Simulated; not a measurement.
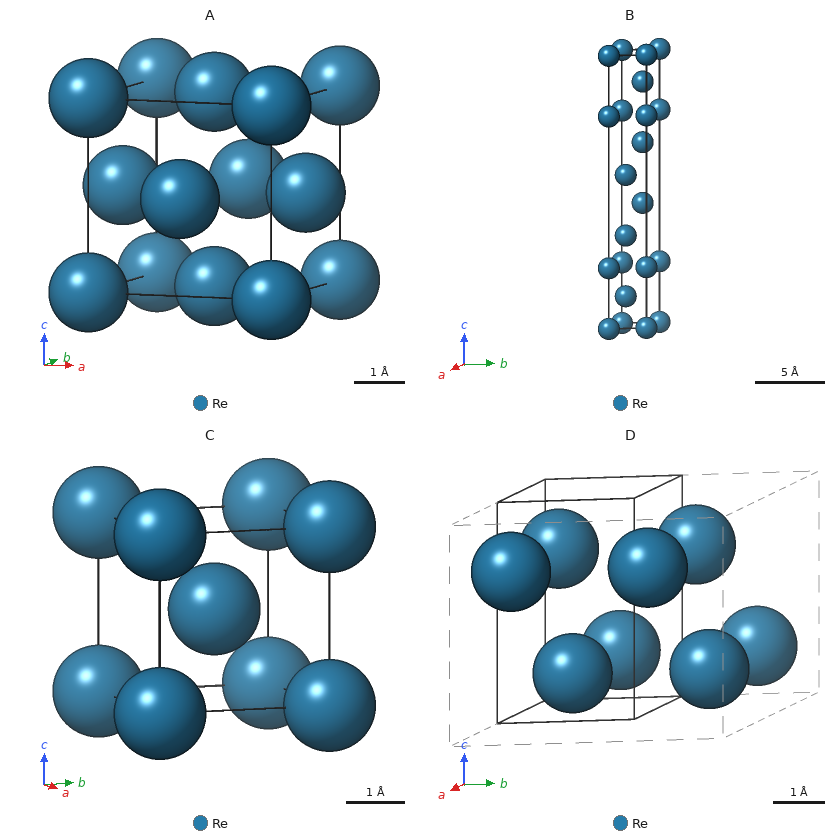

Four structures of Re, each relaxed to rest (conventional cells in solid outline, small ones repeated, each panel with its own scale). Method: DFT PBE, scalar-relativistic, plane waves, PAW, without spin polarisation.

Name the structure in each panel.

Answer. A: face-centred cubic (Cu type), Fm-3m; B: α-samarium (9R) type, R-3m; C: body-centred cubic (W type), Im-3m; D: hexagonal close-packed (Mg type), P6_3/mmc.

Which of these is lowest in energy, and how far above it do the others lie?

Answer. D, then B (+14 meV/atom), A (+67 meV/atom) and C (+312 meV/atom), energies at zero smearing.

Collect the results in a table.

Answer.
| panel | structure | E − E(lowest) (meV/atom) | volume (Å³/atom) | gap (eV) |
| --- | --- | --- | --- | --- |
| D | P6_3/mmc | 0 | 14.9 | metal |
| B | R-3m | 14 | 15.0 | metal |
| A | Fm-3m | 67 | 15.0 | metal |
| C | Im-3m | 312 | 15.1 | metal |

The same structures were relaxed again with PBEsol. Does the order change?

Answer. No, every level gives the same order.

| panel | PBE (meV/atom) | PBEsol (meV/atom) |
| --- | --- | --- |
| D | 0 | 0 |
| B | 14 | 12 |
| A | 67 | 67 |
| C | 312 | 318 |

Some of these may be structure types tried for this composition rather than known phases, and the most stable form need not be among them. Gaps are taken on the k-mesh, the band path or extra points of each run.

Wall times: PBEsol single point (2 runs), 0.69 to 3.4 s each; PBE cell relaxation (4 runs), 15 s to 2.9 min each; PBEsol cell relaxation (2 runs), 11 s to 4 min each. They ran on one thread of various Arm Neoverse and Intel Xeon processors (where recorded). This isn't a like-for-like benchmark. Some hosts were shared, so the times are rough. The program was a development build.
